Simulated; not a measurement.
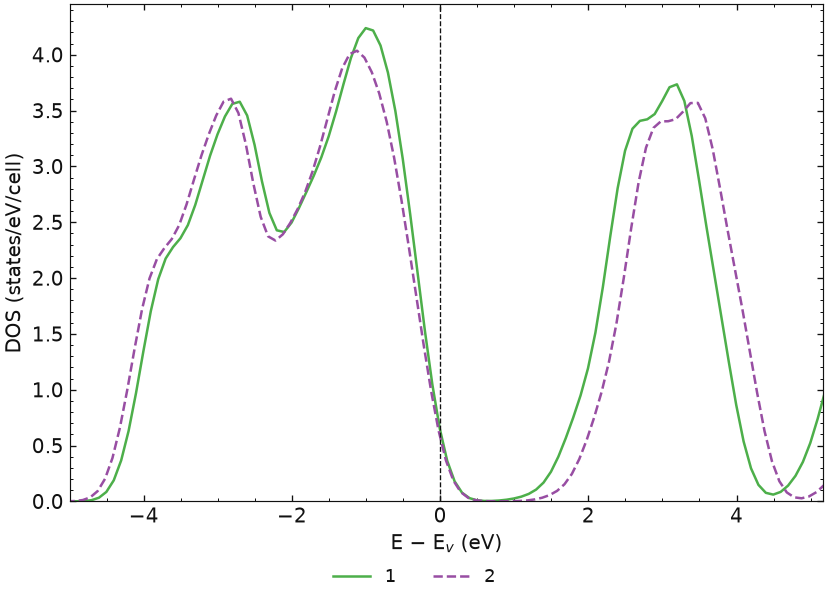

Total densities of states of BiTeBr, space group P3m1, 3 atoms in the cell (a = 4.310 Å, c = 6.808 Å (hexagonal axes)), by two methods on the same cell. The DOS curves are built from the levels of the k mesh with Gaussians 0.55 eV wide, which also blur the band edges; ripples of that width can come from the mesh. Each is counted from its own valence-band top.

> Which curve is which? The methods: r2SCAN, PBEsol.

1 is PBEsol; 2 is r2SCAN. PBEsol gives a gap of 1.17 eV and r2SCAN gives a gap of 1.54 eV.

Settings. PBEsol: built-in PAW, no spin polarisation, no spin-orbit coupling, 7×7×4 k mesh, 420 eV cutoff, Fermi-Dirac smearing of 0.05 eV. r2SCAN: built-in PAW, no spin polarisation, no spin-orbit coupling, 7×7×4 k mesh, 500 eV cutoff, Fermi-Dirac smearing of 0.05 eV.

Gaps are the smallest over all k points computed. Spin-orbit coupling is left out, which matters for Bi, Te and Br. The PAW data sets were made with another functional. The cell is a database's computed one.

Wall time of the runs with 3 atoms in the input: PBEsol band structure, 15 s; r2SCAN band structure, 46 s. They ran on 2 threads of Arm Neoverse V1. This isn't a like-for-like benchmark. The hosts were shared, and the program was a development build.
